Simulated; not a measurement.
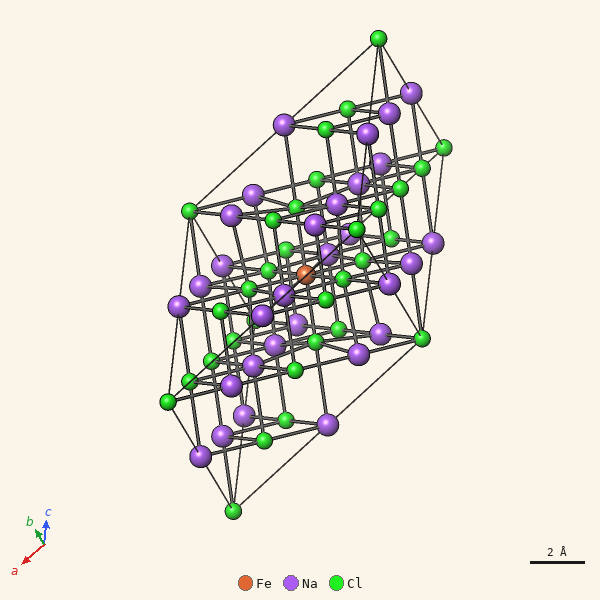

A ball-and-stick rendering, viewed from a general direction. The edges of the supercell are marked. The host is NaCl, in a cell of 32 sites, and the cell carries a charge of +1.

Name the defect and give its surroundings.

Answer. Iron on a sodium site (a substitutional impurity). It is bonded to six Cl in an octahedral arrangement at about 2.5 Å.

Level of theory and settings: unnamed code, DFT PBE, scalar-relativistic, plane waves, PAW, a cutoff energy of 420 eV, Brillouin-zone sampling on a 2×2×2 mesh, Gaussian smearing of 0.01 eV, collinear spins.

Does the defect carry a magnetic moment?

Answer. Yes, 4.0 μB in the cell.

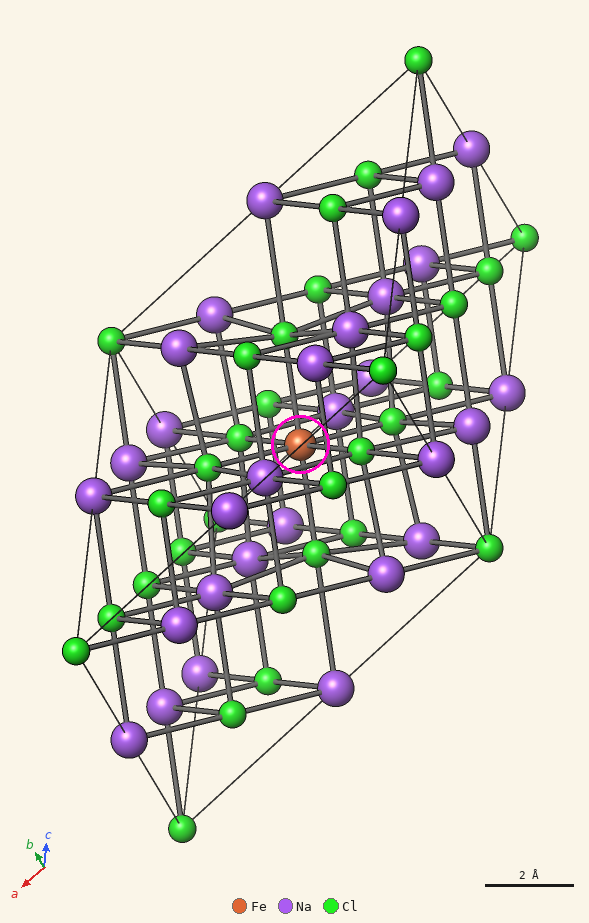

The same cell with a ring at the defect's site.

The atoms were relaxed in the host's cell with DFT PBE, scalar-relativistic, plane waves, PAW.

The PBE relaxation behind this (32 atoms in its input) needed 55 s of wall time on 4 threads of Arm Neoverse V2, with a peak memory of 2.4 GiB. The machine was shared, and the program was a development build.
